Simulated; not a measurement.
A series of calculations on TiPd

### Relaxation

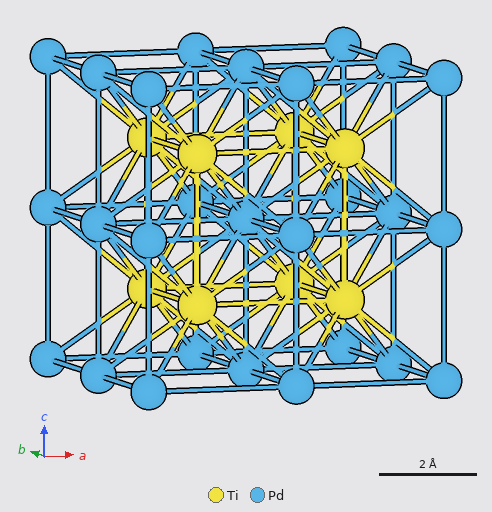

Solid TiPd (set up in P4/mmm), before the relaxation. Style: ball-and-stick. Shown: the cell of the calculation, repeated 2 × 2 × 2 with one cell outlined, slightly off an axis.

Case: biaxial strain in the a-b plane of +1.5 %; c and atoms relaxed.

Computed with DFT PBE, scalar-relativistic, plane waves, PAW.

Input
```yaml
crystal:
  lattice:
    - [3.2234035216, 0.0, 0.0]
    - [0.0, 3.2234035216, 0.0]
    - [0.0, 0.0, 3.1471851132]
  atoms:
    - { symbol: Ti, position: [0.5, 0.5, 0.5] }
    - { symbol: Pd, position: [0.0, 0.0, 0.0] }
basis:
  ecutwfc: 420
kpoints:
  mp_grid: { grid: [14, 14, 14] }
hamiltonian:
  xc: pbe
scf:
  occupations: { method: gaussian, width: 0.1 }
output:
  forces: true
  stress: true
  eigenvalues: true
relax:
  adjacent_minimum: "off"
  f_tol: 0.008
  max_steps: 40
  cell: { stress_tol: 0.015, fix: [a, b, gamma] }
```

Where does the relaxation end?

Answer. No atom moves by more than 0.005 Å relative to the cell. The drawn cell changes as follows: a = b unchanged at 3.223 Å, c 3.147 → 3.052 Å (−3.0 %); the volume changes by −3.0 %. Some distances before and after: Pd2–Pd2 3.147 → 3.052 Å, Ti1–Ti1 3.147 → 3.052 Å, Ti1–Pd2 2.770 → 2.743 Å. The space group stays P4/mmm (No. 123). The energy falls by 6.2 meV per atom in 4 accepted moves (6 points after the start). All forces vanish by symmetry, so only the cell relaxes. The pressure goes from −3.02 to 1.42 GPa. At 2 points the geometry stayed and the basis and grid were re-selected for the new cell (energy shift of 0.2 meV per atom at most each time).

Step by step:

```tsv
step	E − E(0), meV/atom	pressure, GPa	volume, Å³/atom	note
0	0.00	-3.02	16.350	
1	-6.33	1.75	15.823	
2	-6.35	1.40	15.858	
3	-6.35	1.43	15.856	
4	-6.19	1.44	15.856	same geometry, new basis
5	-6.19	1.42	15.858	
6	-6.19	1.42	15.858	same geometry, new basis
```

After the run, drawn alike:

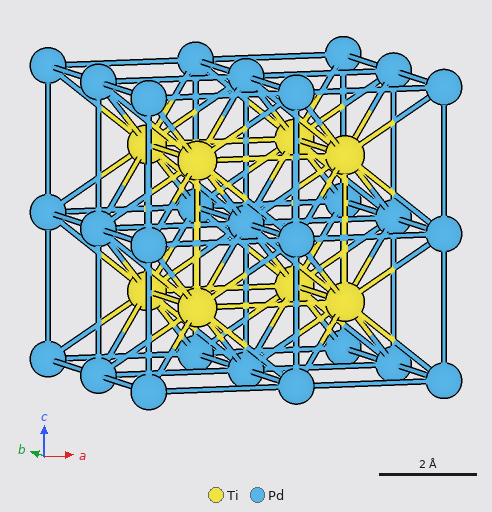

### Relaxation

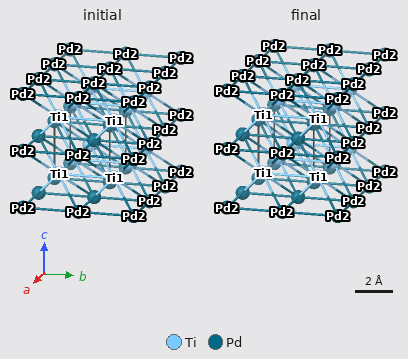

The structure of crystalline TiPd (set up in P4/mmm) before (left) and after (right) a relaxation, at one scale.

Style: ball-and-stick. Shown: the cell of the calculation, repeated 3 × 2 × 2 with one cell outlined, slightly off an axis.

Case: biaxial strain in the a-b plane of -1.5 %; c and atoms relaxed.

These are results of DFT PBE, scalar-relativistic, plane waves, PAW, not measurements. Set-up: plane-wave cutoff 420 eV; k-point mesh 14 × 14 × 14; occupations gaussian; smearing width 0.1 eV; no spin polarisation; cell relaxed at fixed a, b, gamma; force threshold 0.008 eV/Å; at most 40 steps.

Describe what moved and what it gained.

After 3 accepted moves (4 points after the start) the energy has fallen by 6.5 meV per atom. All forces vanish by symmetry, so only the cell relaxes. Pressure: 3.35 GPa at the start and −1.23 GPa at the end. At 1 point the geometry stayed and the basis and grid were re-selected for the new cell (energy shift of 0.1 meV per atom at most each time). No atom moves by more than 0.005 Å relative to the cell. The volume changes by +2.9 %, with a = b unchanged at 3.128 Å, c 3.204 → 3.297 Å (+2.9 %). Some distances before and after: Ti1–Pd2 2.731 → 2.759 Å. The space group stays P4/mmm (No. 123).

### A change

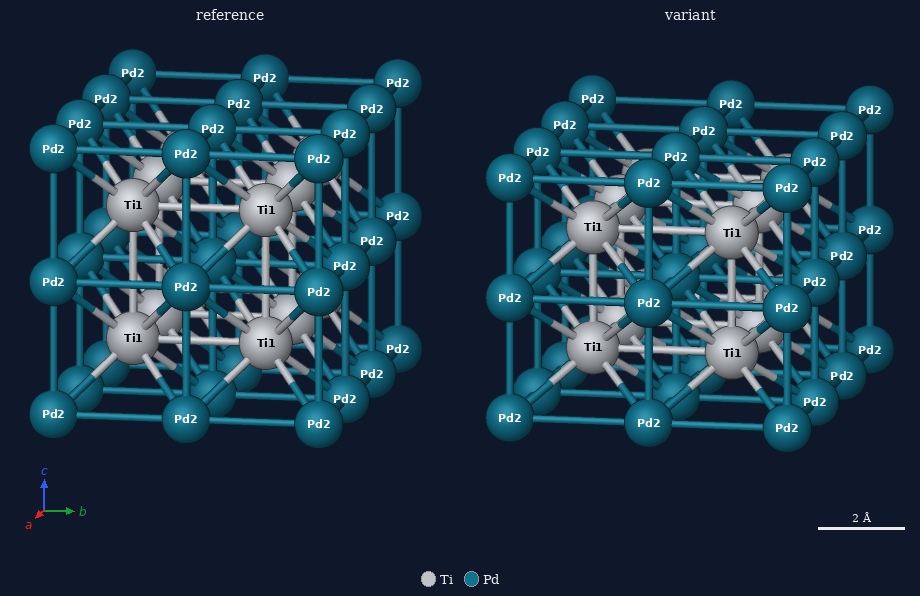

Left: crystalline TiPd (set up in Pm-3m). Right: the same structure after one change, at the same scale. A ball-and-stick model of the cell of the calculation, repeated 3 × 2 × 2 with one cell outlined, seen slightly off an axis.

These are results of an electronic-structure code, DFT PBE, scalar-relativistic, plane waves, PAW, not measurements. Settings: plane-wave cutoff 420 eV; k-point mesh 14 × 14 × 14; occupations gaussian; smearing width 0.1 eV; no spin polarisation.

Question: What distinguishes the right structure from the left one?

Answer: Biaxial strain in the a–b plane, +4.5 %, is applied. The c axis and the atoms are relaxed.

Question: What does the change do?

Answer: Energy change: −23.0 meV per atom. The pressure goes from 0.0 to 1.5 GPa. The principal stresses (compression positive) are 0.0 GPa along c and 2.2 GPa across it. The drawn cell changes as follows: a = b 3.176 → 3.319 Å (+4.5 %), c 3.176 → 2.868 Å (−9.7 %); the volume changes by −1.4 %. The atoms keep their places relative to the cell (all moves are under 0.005 Å). Among the bonded contacts that change: Ti–Ti 3.176 → 2.868 to 3.319 Å, Pd–Pd 3.176 → 2.868 to 3.319 Å. The space group (tolerance 0.01 Å) goes from Pm-3m (No. 221) to P4/mmm (No. 123).

### Series

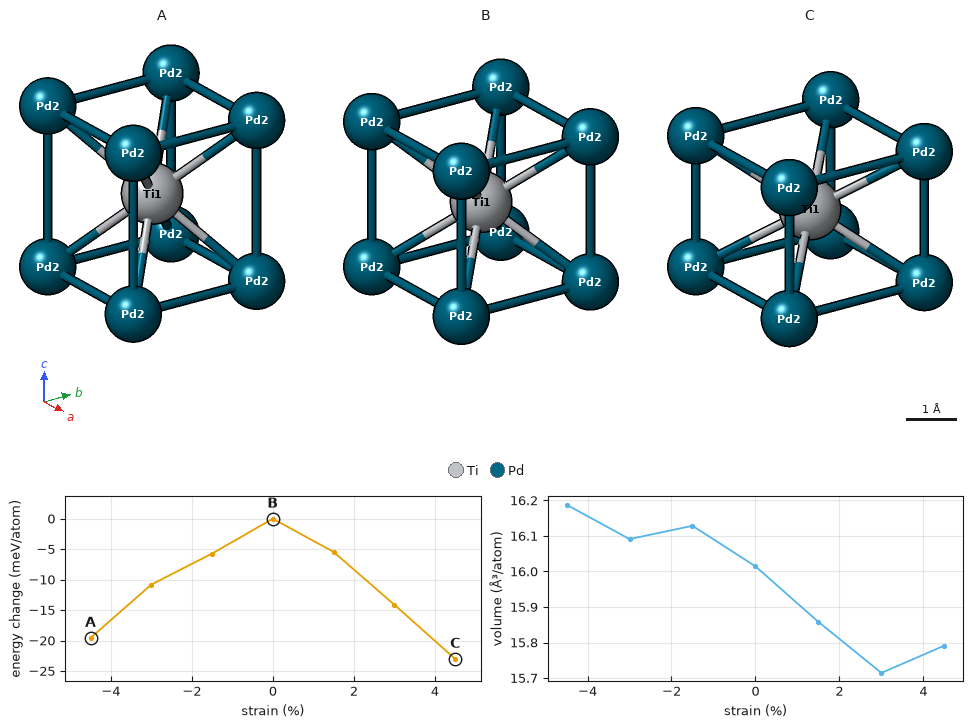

Members of a series of calculations on solid TiPd (set up in Pm-3m), marked on the first curve. Style: ball-and-stick. Shown: the cell of the calculation, from a free direction.

All numbers below come from DFT PBE, scalar-relativistic, plane waves, PAW. (plane-wave cutoff 420 eV; k-point mesh 14 × 14 × 14; occupations gaussian; smearing width 0.1 eV; no spin polarisation)

### Which kind of strain is it, and how does the structure respond?

Biaxial strain in the a–b plane, c and atoms relaxed. A (strain −4.5 %): energy change −19.6 meV/atom, volume 16.19 Å³ per atom. B (strain 0.0 %): energy change 0.0 meV/atom, volume 16.01 Å³ per atom. C (strain 4.5 %): energy change −23.0 meV/atom, volume 15.79 Å³ per atom. The rest compares A with C. The drawn cell changes as follows: a = b 3.033 → 3.319 Å (+9.4 %), c 3.520 → 2.868 Å (−18.5 %); the volume changes by −2.5 %. Near-neighbour distances before and after: Ti–Ti 3.520 → 2.868 Å, Pd–Pd 3.520 → 2.868 Å, Ti–Ti 3.033 → 3.319 Å.

Wall times with 2 atoms in the input, where recorded: PBE single point, 3.6 s; PBE cell relaxation (6 runs), 39 to 66 s each. They ran on one thread (processor not recorded). The times give a sense of scale, and aren't a controlled comparison. The program was a development build.
